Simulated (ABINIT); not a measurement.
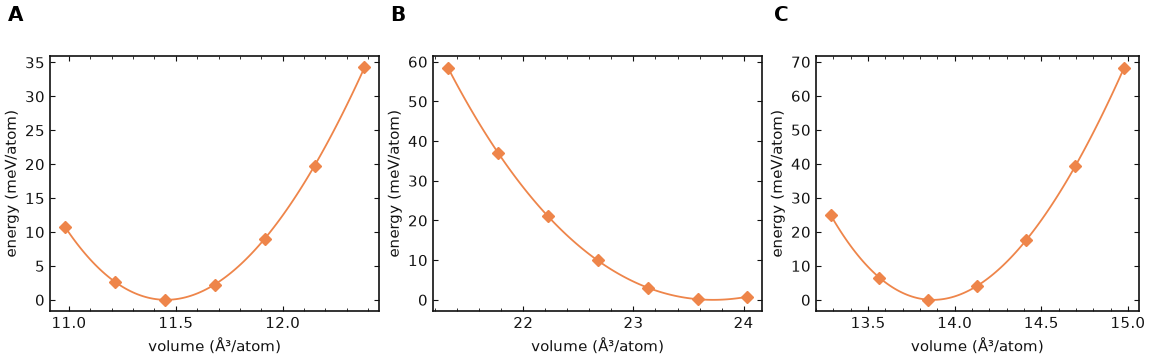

Each panel shows the energy against volume for one of these solids: AlAs, F-43m (No. 216); BP, F-43m (No. 216); PIr₂, Fm-3m (No. 225).

Method: plane-wave DFT, no spin polarisation; energies at scaled volumes of the given cell, shape and fractions fixed, counted from the fit's minimum, third-order Birch-Murnaghan fit (ABINIT 10.8.3). Level: HCTH407.

**Which panel belongs to which solid?**

A is BP (energy from 0.00 meV/atom to 34.26 meV/atom, V0 11.45 Å³/atom, B0 165 GPa); B is AlAs (energy from 0.16 meV/atom to 58.54 meV/atom, V0 23.72 Å³/atom, B0 63.4 GPa); C is PIr₂ (energy from 0.05 meV/atom to 68.33 meV/atom, V0 13.87 Å³/atom, B0 291 GPa).

For AlAs, limits of the calculation: pressures at fixed basis lie under the slope of the energies.

For BP, limits of the calculation: pressures at fixed basis lie under the slope of the energies.

For PIr₂, limits of the calculation: pressures at fixed basis lie under the slope of the energies.

Timing: 3 timed runs behind this (HCTH407 equation of state; inputs of 2 to 3 atoms) took 75 s to 2.8 min of wall time each, on one thread of AMD EPYC 9R14 (Zen 4) or Arm Neoverse V1. Launch command: `abinit run.abi > log 2>&1`. The hosts were shared with other jobs.
